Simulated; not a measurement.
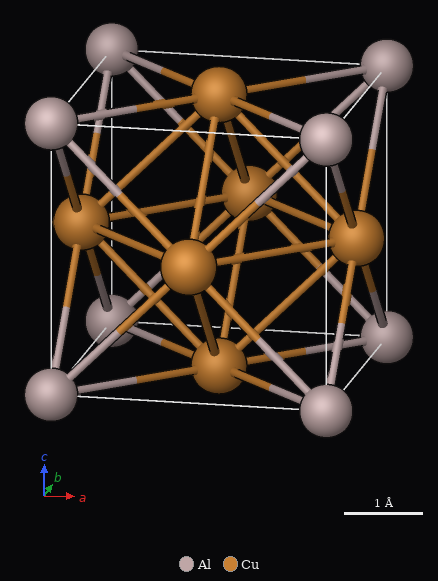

Normal modes of crystalline AlCu₃, space group Pm-3m (No. 221), at the zone centre. A ball-and-stick model of the cell of the calculation, seen slightly off an axis.

The calculation used an electronic-structure code, DFT PBEsol, scalar-relativistic, plane waves, PAW.

The input:
```yaml
crystal:
  lattice:
    - [3.6324576042, 0.0, 0.0]
    - [0.0, 3.6324576042, 0.0]
    - [0.0, 0.0, 3.6324576042]
  atoms:
    - { symbol: Al, position: [0.0, 0.0, 0.0] }
    - { symbol: Cu, position: [0.5, 0.5, 0.0] }
    - { symbol: Cu, position: [0.5, 0.0, 0.5] }
    - { symbol: Cu, position: [0.0, 0.5, 0.5] }
basis:
  ecutwfc: 420
kpoints:
  mp_grid: { grid: [12, 12, 12] }
hamiltonian:
  xc: pbesol
scf:
  occupations: { method: fermi_dirac, width: 0.15 }
output:
  eigenvalues: true
phonons:
  method: dfpt
  eigenvectors: true
```

Command:
```bash
dft run input.yaml --threads 1 --pin off --max-ram 3072MiB --backend cpu --events-out ev --progress --plain --runs-dir out
```

The frequencies depend somewhat on the k-mesh and the smearing.

List the optical modes.

The calculation's cell holds 4 atoms, so there are 9 optical modes, in 3 levels. The optical modes span T₂u + 2T₁u. No level is unstable.

| level | symmetry | frequency (cm⁻¹) | activity |
| --- | --- | --- | --- |
| 1 | T₂u | 165 | silent |
| 2 | T₁u | 199 | infrared-active |
| 3 | T₁u | 303 | infrared-active |

The crystal is a metal, so free carriers screen the infrared response.

The displacement patterns (one member of each degenerate set):

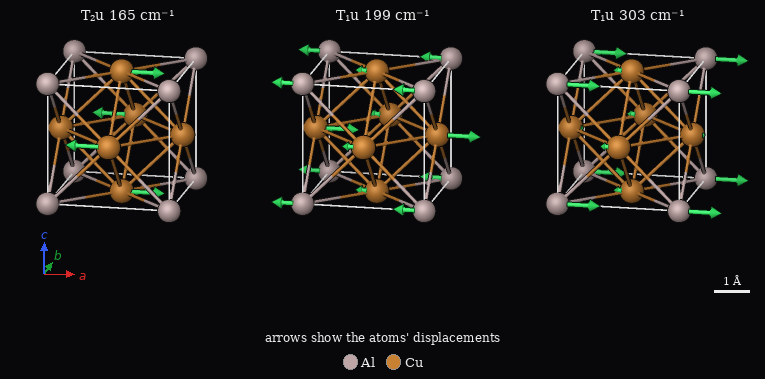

Run time: a run of the PBEsol phonon calculation behind this took 5.6 min (wall time) on one thread of Arm Neoverse V1, with a peak memory of 2 GiB. The host was shared with other jobs. The program was a development build.
